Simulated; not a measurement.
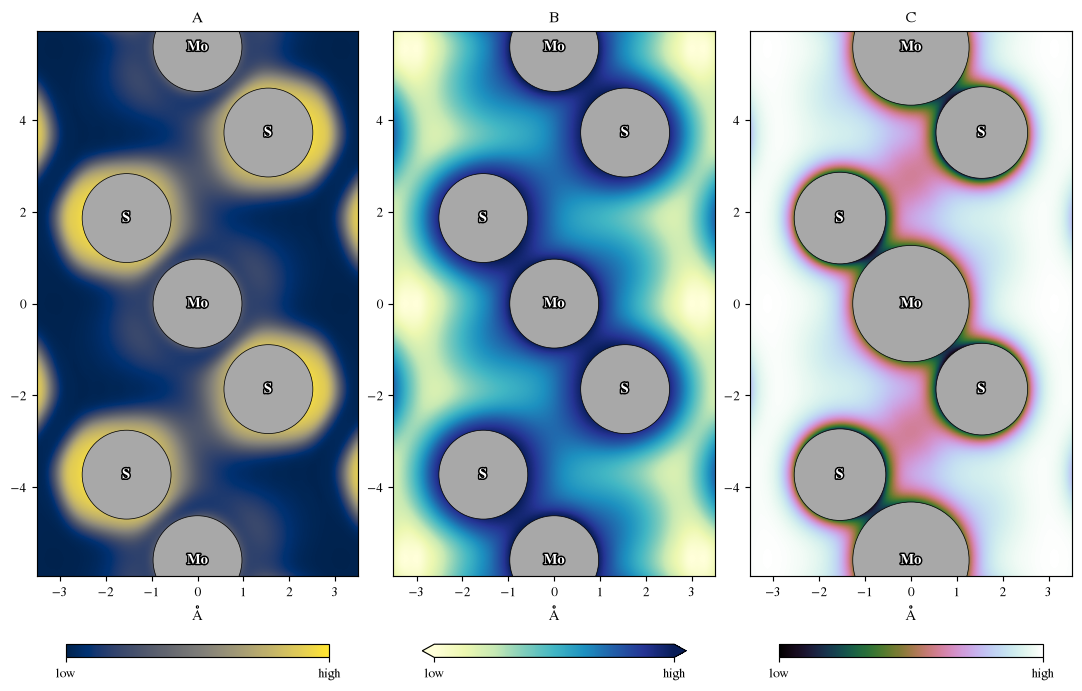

MoS2: 3 fields on the (110) plane of the conventional cell, with unlabelled colour scales. Grey discs cover the atomic cores.

Space group P-3m1; a structure from a database of computed crystals, not necessarily the ambient phase; computed pressure about −3 GPa in this cell.

Method: Kohn-Sham DFT of a periodic cell, HSE06, built-in PAW.

```
Mo S
1.0
     3.22746    0.00000    0.00000
    -1.61373    2.79507    0.00000
     0.00000    0.00000    6.31247
Mo S
1 2
Direct
  0.00000 0.00000 0.50000
  0.66667 0.33333 0.74468
  0.33333 0.66667 0.25532
```

**Which field does each panel show? The fields are: electron localisation function, electrostatic potential energy of an electron and valence pseudo-density.**

Panel A: electron localisation function. Panel B: valence pseudo-density. Panel C: electrostatic potential energy of an electron (low next to the atoms, rising into the space between them). From the grid: Mo–S (2.42 Å): ρ at the midpoint is about 0.57 e/Å³; the ELF peaks at about 0.85 in the valence shell of S, 0.8 Å from its nucleus, and is about 0.40 at the midpoint.

The HSE06 band structure behind this (3 atoms in its input) needed 45 s of wall time on one NVIDIA H100 GPU, with 2 threads of AMD EPYC 7R13 (Zen 3). The host was shared, and the program was a development build.
